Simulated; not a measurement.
**Ta6H2C7: geometry relaxation (part 1 of 4)**

The run: geometry relaxation of Ta6H2C7 (slab, 30 atoms in the cell). Method and program: DFT PBE+D3(BJ), scalar-relativistic, plane waves, PAW, no spin polarisation.

The structure derives from an entry of the Crystallography Open Database. The input holds or restrains some coordinates. It belongs to a series of runs on one base structure; here: 1 C2H4 a cell, tilted, over a top Ta site. Figures and captions count atoms from 1; the log counts them from 0 in places.

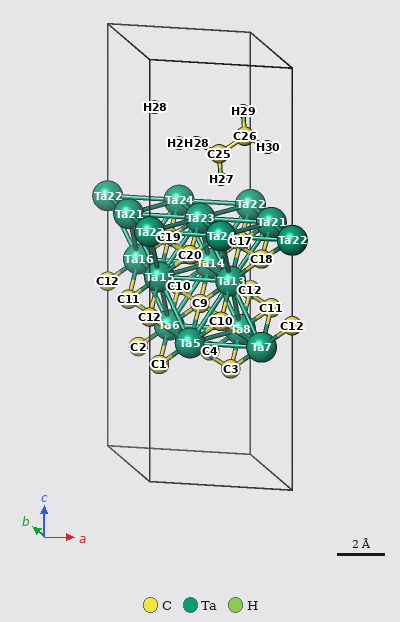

The starting structure (ball-and-stick view of the cell of the calculation, with the vacuum cut short, seen slightly off an axis; bonded neighbours outside the cell are drawn too; atoms are numbered from 1 in the order of the input). An atom can appear more than once, as a periodic image.

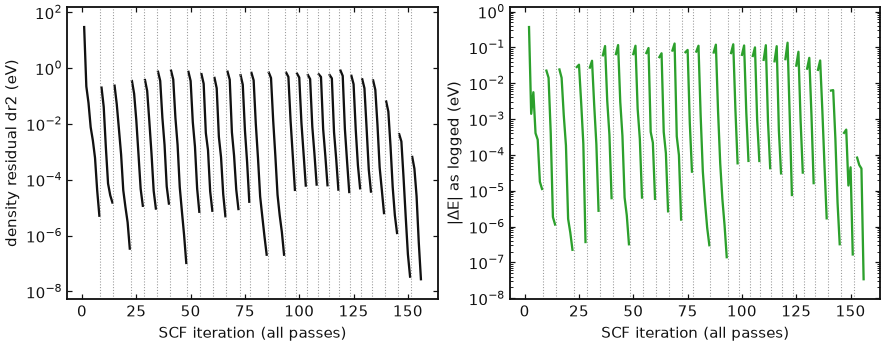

Convergence of the self-consistent field: density residual dr2 and size of the energy change against the SCF iteration. The dotted lines part the SCF passes of the relaxation: geometry steps, rejected trials and re-solves on a re-selected basis. The 26 passes take 5 to 8 iterations each, 156 in all.

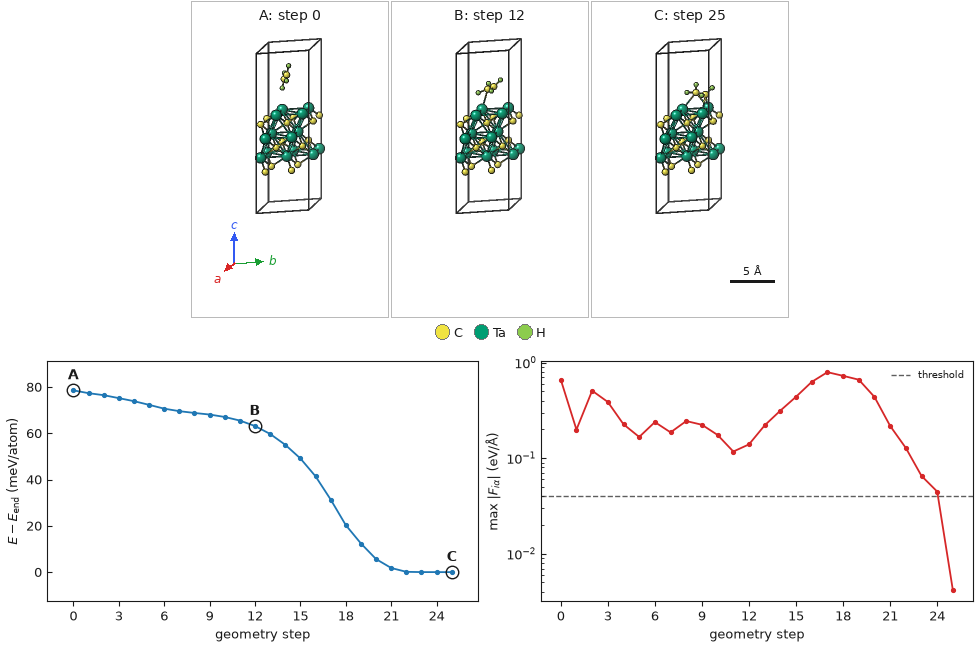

Frames of the restrained relaxation (ball-and-stick view of the cell of the calculation, with the vacuum cut short (origin shifted), seen slightly off an axis) above the curves, on which the letters mark them (the first geometry is step 0 here and step 1 in the log).

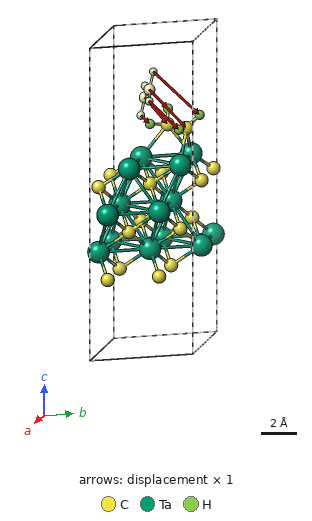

Start (faint) and end (solid) with the displacements as red arrows, at true length (ball-and-stick view of the cell of the calculation, with the vacuum cut short (origin shifted), seen slightly off an axis). Over 25 geometry steps the energy falls by 78.6 meV per atom. Largest force component left free by the constraints: 0.66 eV/Å at the start, 0.0041 eV/Å at the end. H29 moves most: 3.84 Å. By element the largest moves are H 3.84 Å, C 3.26 Å, Ta 0.11 Å. The lattice vectors keep their values. Among the contacts that change: Ta23–C26 5.332 → 2.329 Å, Ta21–C26 4.785 → 2.473 Å, Ta23–C25 4.603 → 2.330 Å, Ta24–C25 3.585 → 2.473 Å. New near contacts form: Ta21–C26 (4.78 → 2.47 Å), Ta23–C25 (4.60 → 2.33 Å), Ta23–C26 (5.33 → 2.33 Å), Ta24–C25 (3.59 → 2.47 Å). Among the angles that change: H27–C25–H28 119.5° → 104.7°, C26–C25–H27 120.2° → 110.9°, Ta21–C17–Ta23 93.8° → 89.5°. (Atoms are counted from 1 in the order of the input.)

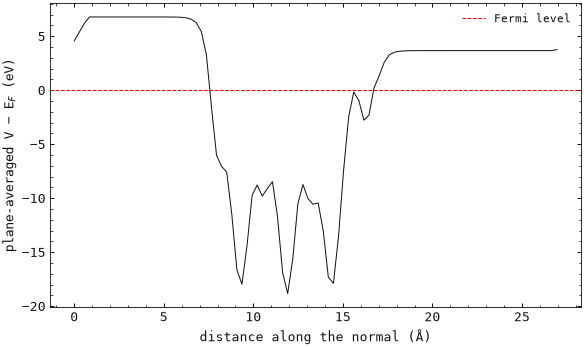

Plane average of the electrostatic potential energy of an electron across the cell, from the Fermi level. The vacuum level lies 3.67 eV above the Fermi level on the upper side and 6.79 eV on the lower.

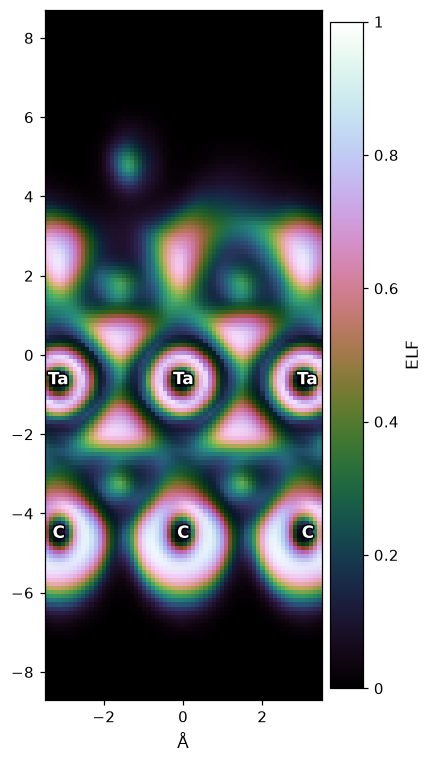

ELF on the (100) plane of the calculation cell, a cut from vacuum to vacuum. Atoms in the plane: C and Ta. The strong features right at Ta lie inside the PAW spheres (semicore, d or f shells) and say nothing about bonding. The fields are those of the smooth PAW valence density.

The input and output of the run follow.

Input file
```yaml
crystal:
  lattice:
    - [6.2855222138, 0.0, 0.0]
    - [-3.1427611069, 5.4434219132, 0.0]
    - [0.0, 0.0, 27.2392342461]
  atoms:
    - { symbol: C, position: [0.1666666667, 0.3333333333, 0.2936940124] }
    - { symbol: C, position: [0.1666666667, 0.8333333333, 0.2936940124] }
    - { symbol: C, position: [0.6666666667, 0.3333333333, 0.2936940124] }
    - { symbol: C, position: [0.6666666667, 0.8333333333, 0.2936940124] }
    - { symbol: Ta, position: [0.3333333333, 0.1666666667, 0.3407961753] }
    - { symbol: Ta, position: [0.3333333333, 0.6666666667, 0.3407961753] }
    - { symbol: Ta, position: [0.8333333333, 0.1666666667, 0.3407961753] }
    - { symbol: Ta, position: [0.8333333333, 0.6666666667, 0.3407961753] }
    - { symbol: C, position: [0.5, 0.5, 0.3878983382] }
    - { symbol: C, position: [0.5, 0.0, 0.3878983382] }
    - { symbol: C, position: [0.0, 0.5, 0.3878983382] }
    - { symbol: C, position: [0.0, 0.0, 0.3878983382] }
    - { symbol: Ta, position: [0.6666666667, 0.3333333333, 0.43623763] }
    - { symbol: Ta, position: [0.6666666667, 0.8333333333, 0.43623763] }
    - { symbol: Ta, position: [0.1666666667, 0.3333333333, 0.43623763] }
    - { symbol: Ta, position: [0.1666666667, 0.8333333333, 0.43623763] }
    - { symbol: C, position: [0.8333333333, 0.6666666667, 0.4843848581] }
    - { symbol: C, position: [0.8333333333, 0.1666666667, 0.4843848581] }
    - { symbol: C, position: [0.3333333333, 0.6666666667, 0.4843848581] }
    - { symbol: C, position: [0.3333333333, 0.1666666667, 0.4843848581] }
    - { symbol: Ta, position: [0.0, 0.5, 0.5268467006] }
    - { symbol: Ta, position: [0.0, 0.0, 0.5268467006] }
    - { symbol: Ta, position: [0.5, 0.5, 0.5268467006] }
    - { symbol: Ta, position: [0.5, 0.0, 0.5268467006] }
    - { symbol: C, position: [0.4989880536, 0.0384924007, 0.6581683071] }
    - { symbol: C, position: [0.7054504795, 0.1308408525, 0.6842299795] }
    - { symbol: H, position: [0.5, 0.0, 0.6193603145] }
    - { symbol: H, position: [0.3284364804, 0.0011599289, 0.6755733485] }
    - { symbol: H, position: [0.7044385331, 0.1693332532, 0.723037972] }
    - { symbol: H, position: [0.8760275956, 0.1681819846, 0.6668249381] }
basis:
  ecutwfc: 420
kpoints:
  mp_grid: { grid: [4, 4, 1] }
hamiltonian:
  xc: pbe
  dispersion: d3bj
scf:
  occupations: { method: gaussian, width: 0.1 }
output:
  forces: true
  eigenvalues: true
  write_density: true
  write_potential: true
  elf: true
  volumetric_format: npy
relax:
  adjacent_minimum: "off"
  f_tol: 0.04
  max_steps: 100
  constraints: [{ sites: [0, 1, 2, 3, 4, 5, 6, 7, 8, 9, 10, 11] }]
efield:
  axis: 3
  dipole_correction: true
  ramp_width: 0.04
```

Launched with:
```bash
dft run input.yaml --threads 4 --pin off --max-ram 10240MiB --backend cpu --events-out ev --progress --plain --runs-dir out
```

What the program printed
```
Engine: dft, aarch64-unknown-linux-gnu
Pseudopotentials: kind: paw
Pseudopotential: C, paw, valence charge 4, recommended cutoff 420 eV (normal), C.paw
Pseudopotential: Ta, paw, valence charge 13, recommended cutoff 420 eV (normal), Ta.paw
Pseudopotential: H, paw, valence charge 1, recommended cutoff 420 eV (normal), H.paw
Functional definition: PBE
  parameter kappa = 0.804
  parameter beta = 0.06672455060314922
  exchange = pbe_x(kappa = kappa, mu = beta*pi^2/3)
  correlation = pbe_c(beta = beta)
Crystal: 30 atoms, lattice volume = 931.984 Å³
Basis set: ecut = 420 eV, 18247 PW (Γ), exchange–correlation on 90×90×384 points (8 copies of the dense FFT grid, shifted against one another)
Bands: 138, of which v1, the nominal top of the filled ones, is band 108 counted from 1 (107 counted from 0)
Symmetry: 1 space group operations
Space group: P1 (ITA 1), of the structure as read, at distance tolerance 9.8e-5 Å
k-points: 10 of 16 (time reversal used)
Non-local potential: C, projectors of the file, l = 0: 2, l = 1: 2, l = 2: 1
Non-local potential: Ta, projectors of the file, l = 0: 3, l = 1: 2, l = 2: 2, l = 3: 1
Non-local potential: H, projectors of the file, l = 0: 2, l = 1: 1
PAW form: soft (Blöchl's): semilocal exchange-correlation on the pseudo side does not see the compensation charge
PAW one-centre angular grid: C, 110 points (default); XC on 64 Gauss nodes
PAW one-centre angular grid: Ta, 590 points (default); XC on 64 Gauss nodes
PAW one-centre angular grid: H, 110 points (default); XC on 64 Gauss nodes
Initial density: superposition of atomic densities (neutral atoms: chi_scale 0, normalization atom), corrected by the library's trained network
Initial wavefunctions: pseudopotential atomic-orbital guess
Functional: x = pbe(κ = 0.804, μ = 0.2195149727645171), c = pbe(β = 0.06672455060314922)
SCF iter   1: F=—  HF=-122766.499340 eV  |F-HF|=—  |Δ(HF+E_count)|=         —  Δρ=1.14e-2  dr2=2.95e1  ethr=1.77e-3  p=0.211 e·Å  D=4.10e-2 V/Å  ΔV_dip=-1.12 eV  dr2_dipole=1.23e1  V_vac-E_F(+/−)=5.24/6.36 eV  ⟨swp⟩=7.7  Hψ=7043  notcnv=0  defer=17
efield: sawtooth ramp at fractional position 0.9884 (placed from the atoms, in the widest stretch of the axis that holds none; the zero of the levels goes with the place), width 0.0400; the density the first Hamiltonian is built on has a dipole p = 0.211 e·Å; the dipole correction subtracts the counter field D = 4.10e-2 V/Å, which shifts the + side's vacuum level by -1.12 eV against the − side's; the planar-averaged density in the ramp window peaks in size at 2.3e-5 e/Å³
preconditioner: auto → LDOS  [metal: Δε(μ)=0.069 eV  Ē_g=7.654 eV  σ=0.100 eV  W_gap=0.37  n_scr=150 (ndim 8)  ℏωp=13.3 eV  f_vac=0.582  D(μ)=22.93/eV (n_scr^D=138)  β→1.0]
SCF iter   2: F=—  HF=-122766.130214 eV  |F-HF|=—  |Δ(HF+E_count)|=   3.69e-1  Δρ=3.00e-3  dr2=2.21e-1  ethr=1.77e-3  p=0.499 e·Å  D=9.69e-2 V/Å  ΔV_dip=-2.64 eV  dr2_dipole=5.28e-2  V_vac-E_F(+/−)=4.05/6.69 eV  ⟨swp⟩=2.0  Hψ=1611  notcnv=0  defer=55
SCF iter   3: F=—  HF=-122766.128817 eV  |F-HF|=—  |Δ(HF+E_count)|=   1.40e-3  Δρ=1.46e-3  dr2=5.65e-2  ethr=1.02e-4  p=0.476 e·Å  D=9.25e-2 V/Å  ΔV_dip=-2.52 eV  dr2_dipole=1.25e-2  V_vac-E_F(+/−)=4.26/6.78 eV  ⟨swp⟩=2.4  Hψ=1836  notcnv=0  defer=142
SCF iter   4: F=—  HF=-122766.123205 eV  |F-HF|=—  |Δ(HF+E_count)|=   5.61e-3  Δρ=5.42e-4  dr2=7.62e-3  ethr=2.62e-5  p=0.503 e·Å  D=9.77e-2 V/Å  ΔV_dip=-2.66 eV  dr2_dipole=8.43e-4  V_vac-E_F(+/−)=4.12/6.78 eV  ⟨swp⟩=2.3  Hψ=1788  notcnv=0  defer=142
SCF iter   5: F=—  HF=-122766.122803 eV  |F-HF|=—  |Δ(HF+E_count)|=   4.03e-4  Δρ=3.35e-4  dr2=2.56e-3  ethr=3.53e-6  p=0.506 e·Å  D=9.82e-2 V/Å  ΔV_dip=-2.68 eV  dr2_dipole=1.49e-5  V_vac-E_F(+/−)=4.12/6.80 eV  ⟨swp⟩=3.0  Hψ=2402  notcnv=0  defer=88
SCF iter   6: F=—  HF=-122766.122537 eV  |F-HF|=—  |Δ(HF+E_count)|=   2.66e-4  Δρ=1.46e-4  dr2=6.09e-4  ethr=1.19e-6  p=0.507 e·Å  D=9.85e-2 V/Å  ΔV_dip=-2.68 eV  dr2_dipole=7.69e-7  V_vac-E_F(+/−)=4.12/6.81 eV  ⟨swp⟩=2.3  Hψ=1949  notcnv=0  defer=86
SCF iter   7: F=—  HF=-122766.122519 eV  |F-HF|=—  |Δ(HF+E_count)|=   1.78e-5  Δρ=4.05e-5  dr2=4.10e-5  ethr=2.82e-7  p=0.510 e·Å  D=9.90e-2 V/Å  ΔV_dip=-2.70 eV  dr2_dipole=6.09e-6  V_vac-E_F(+/−)=4.11/6.81 eV  ⟨swp⟩=2.1  Hψ=1787  notcnv=0  defer=86
SCF iter   8: F=-122766.122530 eV  HF=-122766.122531 eV  |F-HF|=1.03e-6  |Δ(HF+E_count)|=   1.12e-5  Δρ=1.81e-5  dr2=5.15e-6  ethr=1.85e-8  p=0.510 e·Å  D=9.90e-2 V/Å  ΔV_dip=-2.70 eV  dr2_dipole=3.99e-8  V_vac-E_F(+/−)=4.12/6.81 eV  ⟨swp⟩=28.5  Hψ=15924  notcnv=0
SCF 1 converged in 8 iterations: F = -122766.122530 eV  dr2 = 5.15e-6
  greatest PAW one-centre occupation: 0.999 electrons in one spin orbital (limit 2), on the Ta atom at site 7 (counted from 0), in its partial waves of l = 0
relax step   1: F+E_penalty+E_count = -122766.12252969 eV  Δ(F+E_penalty+E_count) = +0.000e0 eV  max|allowed force component| = 6.619e-1 eV/Å  Δτ_max = 0.0000 Å  (8 SCF iters, dr2 threshold 4.00e-5 eV, accepted)
Initial density: handed on by an earlier stage of this run
Initial wavefunctions: those handed on with the density
iter 1 solved again at ethr=8.80e-5 eV; its pass at ethr=3.10e-3 eV (dr2=1.90e-1 eV) is discarded
SCF iter   1: F=—  HF=-122766.196283 eV  |F-HF|=—  |Δ(HF+E_count)|=         —  Δρ=6.74e-3  dr2=2.00e-1  ethr=8.80e-5  p=0.510 e·Å  D=9.90e-2 V/Å  ΔV_dip=-2.70 eV  dr2_dipole=4.02e-3  V_vac-E_F(+/−)=4.11/6.81 eV  ⟨swp⟩=2.0  Hψ=4860  notcnv=0  defer=49
efield: sawtooth ramp at fractional position 0.9884 (handed on by an earlier solve), width 0.0400; the density the first Hamiltonian is built on has a dipole p = 0.510 e·Å; the dipole correction subtracts the counter field D = 9.90e-2 V/Å, which shifts the + side's vacuum level by -2.70 eV against the − side's; the planar-averaged density in the ramp window peaks in size at 5.3e-6 e/Å³
preconditioner: auto → LDOS  [metal: Δε(μ)=0.052 eV  Ē_g=7.646 eV  σ=0.100 eV  W_gap=0.28  n_scr=150 (ndim 8)  ℏωp=13.3 eV  f_vac=0.582  D(μ)=23.87/eV (n_scr^D=150)  β→1.0]
SCF iter   2: F=—  HF=-122766.173766 eV  |F-HF|=—  |Δ(HF+E_count)|=   2.25e-2  Δρ=1.69e-3  dr2=4.10e-2  ethr=8.80e-5  p=0.544 e·Å  D=1.06e-1 V/Å  ΔV_dip=-2.88 eV  dr2_dipole=2.48e-4  V_vac-E_F(+/−)=3.94/6.81 eV  ⟨swp⟩=3.0  Hψ=2271  notcnv=0  defer=49
SCF iter   3: F=—  HF=-122766.159609 eV  |F-HF|=—  |Δ(HF+E_count)|=   1.42e-2  Δρ=3.51e-4  dr2=1.39e-3  ethr=1.90e-5  p=0.513 e·Å  D=9.96e-2 V/Å  ΔV_dip=-2.71 eV  dr2_dipole=1.85e-4  V_vac-E_F(+/−)=4.10/6.81 eV  ⟨swp⟩=3.0  Hψ=2586  notcnv=0  defer=54
SCF iter   4: F=—  HF=-122766.159210 eV  |F-HF|=—  |Δ(HF+E_count)|=   3.99e-4  Δρ=6.13e-5  dr2=7.31e-5  ethr=6.42e-7  p=0.520 e·Å  D=1.01e-1 V/Å  ΔV_dip=-2.75 eV  dr2_dipole=2.71e-6  V_vac-E_F(+/−)=4.06/6.81 eV  ⟨swp⟩=3.0  Hψ=2164  notcnv=0  defer=55
SCF iter   5: F=—  HF=-122766.159208 eV  |F-HF|=—  |Δ(HF+E_count)|=   1.85e-6  Δρ=3.01e-5  dr2=2.79e-5  ethr=1.27e-8  p=0.520 e·Å  D=1.01e-1 V/Å  ΔV_dip=-2.75 eV  dr2_dipole=2.98e-7  V_vac-E_F(+/−)=4.06/6.81 eV  ⟨swp⟩=27.0  Hψ=17360  notcnv=0
SCF iter   6: F=-122766.159196 eV  HF=-122766.159209 eV  |F-HF|=1.31e-5  |Δ(HF+E_count)|=   1.14e-6  Δρ=2.24e-5  dr2=1.53e-5  ethr=1.27e-8  p=0.521 e·Å  D=1.01e-1 V/Å  ΔV_dip=-2.76 eV  dr2_dipole=1.58e-6  V_vac-E_F(+/−)=4.05/6.81 eV  ⟨swp⟩=17.2  Hψ=13012  notcnv=0
SCF 2 converged in 6 iterations: F = -122766.159196 eV  dr2 = 1.53e-5
  greatest PAW one-centre occupation: 0.999 electrons in one spin orbital (limit 2), on the Ta atom at site 5 (counted from 0), in its partial waves of l = 0
relax step   2: F+E_penalty+E_count = -122766.15919635 eV  Δ(F+E_penalty+E_count) = -3.667e-2 eV  max|allowed force component| = 1.988e-1 eV/Å  Δτ_max = 0.1944 Å  (6 SCF iters, dr2 threshold 2.74e-5 eV, accepted)
[... from here on the SCF iterations and repeated set-up lines of each step are left out, up to the last step ...]
SCF 3 converged in 8 iterations: F = -122766.185000 eV  dr2 = 3.42e-7
relax step   3: F+E_penalty+E_count = -122766.18499967 eV  Δ(F+E_penalty+E_count) = -2.580e-2 eV  max|allowed force component| = 5.073e-1 eV/Å  Δτ_max = 0.1959 Å  (8 SCF iters, dr2 threshold 2.47e-6 eV, accepted)
SCF 4 converged in 6 iterations: F = -122766.223373 eV  dr2 = 1.17e-5
relax step   4: F+E_penalty+E_count = -122766.22337280 eV  Δ(F+E_penalty+E_count) = -3.837e-2 eV  max|allowed force component| = 3.867e-1 eV/Å  Δτ_max = 0.1959 Å  (6 SCF iters, dr2 threshold 2.32e-5 eV, accepted)
SCF 5 converged in 6 iterations: F = -122766.262708 eV  dr2 = 9.31e-6
relax step   5: F+E_penalty+E_count = -122766.26270785 eV  Δ(F+E_penalty+E_count) = -3.934e-2 eV  max|allowed force component| = 2.259e-1 eV/Å  Δτ_max = 0.1940 Å  (6 SCF iters, dr2 threshold 8.69e-5 eV, accepted)
SCF 6 converged in 6 iterations: F = -122766.310454 eV  dr2 = 1.40e-5
relax step   6: F+E_penalty+E_count = -122766.31045409 eV  Δ(F+E_penalty+E_count) = -4.775e-2 eV  max|allowed force component| = 1.666e-1 eV/Å  Δτ_max = 0.1979 Å  (6 SCF iters, dr2 threshold 1.74e-5 eV, accepted)
SCF 7 converged in 8 iterations: F = -122766.360027 eV  dr2 = 1.05e-7
relax step   7: F+E_penalty+E_count = -122766.36002703 eV  Δ(F+E_penalty+E_count) = -4.957e-2 eV  max|allowed force component| = 2.383e-1 eV/Å  Δτ_max = 0.1942 Å  (8 SCF iters, dr2 threshold 9.46e-6 eV, accepted)
SCF 8 converged in 6 iterations: F = -122766.392316 eV  dr2 = 7.14e-6
relax step   8: F+E_penalty+E_count = -122766.39231644 eV  Δ(F+E_penalty+E_count) = -3.229e-2 eV  max|allowed force component| = 1.860e-1 eV/Å  Δτ_max = 0.1956 Å  (6 SCF iters, dr2 threshold 3.09e-5 eV, accepted)
SCF 9 converged in 6 iterations: F = -122766.415781 eV  dr2 = 7.76e-6
relax step   9: F+E_penalty+E_count = -122766.41578134 eV  Δ(F+E_penalty+E_count) = -2.346e-2 eV  max|allowed force component| = 2.443e-1 eV/Å  Δτ_max = 0.1979 Å  (6 SCF iters, dr2 threshold 2.11e-5 eV, accepted)
SCF 10 converged in 6 iterations: F = -122766.436074 eV  dr2 = 4.94e-6
relax step  10: F+E_penalty+E_count = -122766.43607386 eV  Δ(F+E_penalty+E_count) = -2.029e-2 eV  max|allowed force component| = 2.233e-1 eV/Å  Δτ_max = 0.1984 Å  (6 SCF iters, dr2 threshold 3.63e-5 eV, accepted)
SCF 11 converged in 6 iterations: F = -122766.467615 eV  dr2 = 8.93e-6
```

Time and hardware: the PBE+D3(BJ) relaxation behind this (30 atoms in its input) took 24 min of wall time on 4 threads of Arm Neoverse V1, with a peak memory of 3 GiB. The host was shared with other jobs. The program was a development build.
